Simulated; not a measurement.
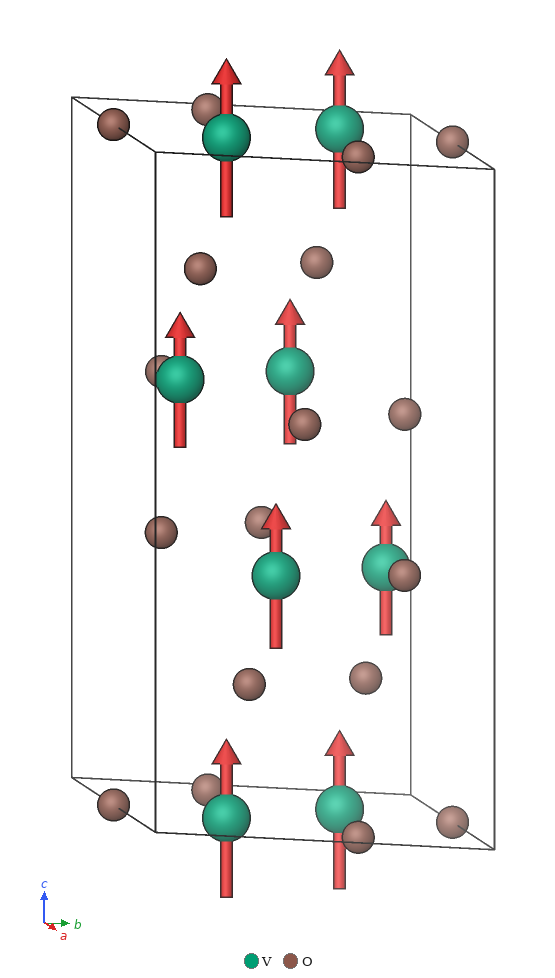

A spheres-only rendering, viewed slightly off an axis. The outline marks the cell (the run's own, in a reduced setting). Arrows are the site magnetic moments above 0.25 μB (those induced on non-metal atoms are left out); longer means larger, and red and blue are up and down (without spin-orbit coupling the axis itself is arbitrary).

This is the state reached for V6O13. Run with an electronic-structure code, DFT PBEsol, scalar-relativistic, plane waves, PAW and these settings: an energy cutoff of 420 eV, k-points about 0.18 Å⁻¹ apart, Gaussian smearing of 0.1 eV, collinear spins.

Read the magnetic state from the picture.

Answer. Parallel main moments (within this cell). Site moments: 6 V +0.3 to +0.7 μB. The net spin moment of the whole cell is 3.9 μB, including what lies between the atoms and on sites without an arrow.

The structure was taken from a structure as deposited in the Crystallography Open Database. Earlier steps of the study, as a rule a relaxation of our own, may have changed the cell and positions, so they can lie some per cent off the listed ones. The program was used for an electronic-structure calculation on it.

At this level of theory the run's own cell isn't at rest (stretched, at -4 GPa), so its distances can differ from those at equilibrium, the more so the softer the solid, and its magnetic state may change on relaxation.

Cost: the PBEsol single point behind this (19 atoms in its input) needed 2.8 min of wall time on 4 threads of virtual AMD Turin (Zen 5), with a peak memory of 3.4 GiB. The command was `dft run input.yaml --threads 4 --pin off --max-ram 10240MiB --backend cpu --events-out ev --progress --plain --runs-dir out`. The host was shared with other jobs. The program was a development build.
